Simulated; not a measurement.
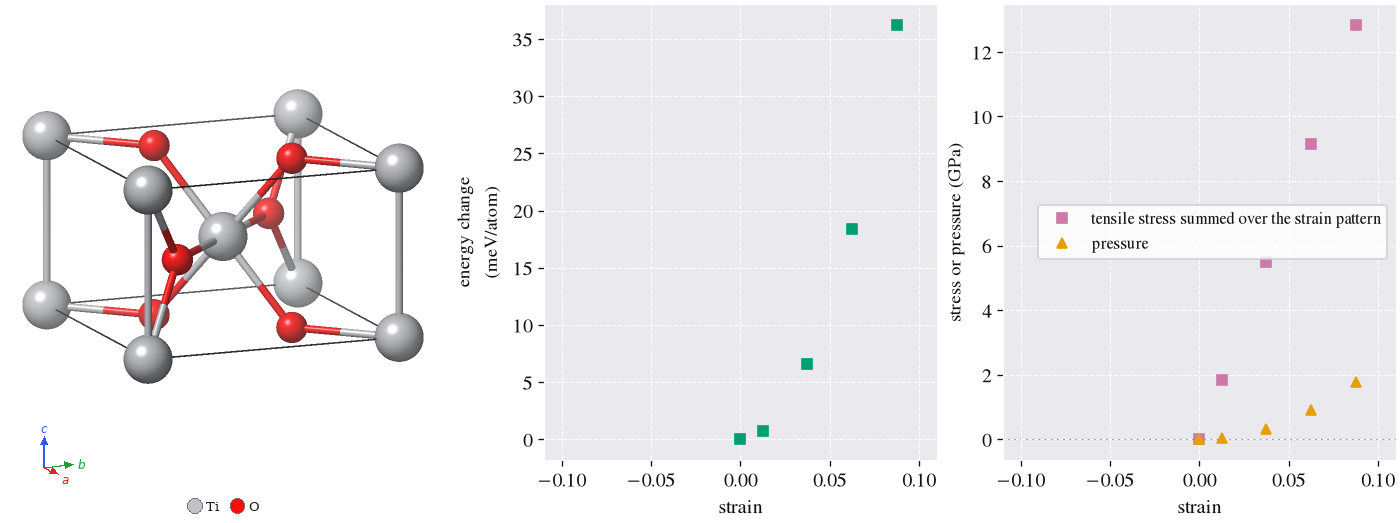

The picture above shows the energy change, tensile stress summed over the strain pattern and pressure against strain for TiO₂, space group P4_2/mnm (No. 136). The cell is drawn beside the plot.

Structure:
```yaml
crystal:
  lattice:
    - [4.59125, 0.00000, 0.00000]
    - [0.00000, 4.59125, 0.00000]
    - [0.00000, 0.00000, 2.93899]
  atoms:
    - { symbol: Ti, position: [0.00000, 0.00000, 0.00000] }
    - { symbol: Ti, position: [0.50000, 0.50000, 0.50000] }
    - { symbol: O, position: [0.30444, 0.30444, 0.00000] }
    - { symbol: O, position: [0.19556, 0.80444, 0.50000] }
    - { symbol: O, position: [0.69556, 0.69556, 0.00000] }
    - { symbol: O, position: [0.80444, 0.19556, 0.50000] }
```

Computed with an electronic-structure code: homogeneous strain of a crystal along one Voigt pattern with engineering shear, fractional coordinates fixed, by plane-wave density functional theory with PAW datasets, free energies less that of the undisturbed cell, pressure positive in compression; scalar-relativistic. Level: PBEsol, no spin polarisation.

```json
{"setting": "wave cutoff", "value": "420 eV"}
{"setting": "k mesh", "value": "6×6×10"}
{"setting": "occupations", "value": "Gaussian"}
{"setting": "smearing width", "value": "0.05 eV"}
{"setting": "k shift", "value": "(0, 0, 0) (mesh steps)"}
{"setting": "start", "value": "relaxed"}
{"setting": "strain pattern", "value": "(0, 0, 0, 1, 0, 0) (xx yy zz yz xz xy with engineering shear)"}
```

The points at strain −0.075, −0.025, 0.05 and 0.1 follow from computed ones by symmetry.

The points at strain −0.1000, −0.0750, −0.0500, −0.0250, 0.0250, 0.0500, 0.0750 and 0.1000 are left out of the plot. What values does the calculation give there?

| strain | energy change (meV/atom) | tensile stress summed over the strain pattern (GPa) | pressure (GPa) |
| --- | --- | --- | --- |
| −0.1000 | 47.41 | −14.7 | 2.308 |
| −0.0750 | 26.57 | −11.0 | 1.295 |
| −0.0500 | 11.79 | −7.3 | 0.573 |
| −0.0250 | 2.94 | −3.7 | 0.141 |
| 0.0250 | 2.94 | 3.7 | 0.141 |
| 0.0500 | 11.79 | 7.3 | 0.573 |
| 0.0750 | 26.57 | 11.0 | 1.295 |
| 0.1000 | 47.41 | 14.7 | 2.308 |

Run times: 9 of the runs behind this (PBEsol single point; inputs of 6 atoms) took 6.5 to 12 s of wall time each (median 9.9 s), on one thread of Intel Xeon Platinum 8488C (Sapphire Rapids). Launch command: `dft run input.yaml --threads 1 --pin off --max-ram 2560MiB --backend cpu --events-out ev --progress --plain --runs-dir out`. The hosts were shared with other jobs. The program was a development build.
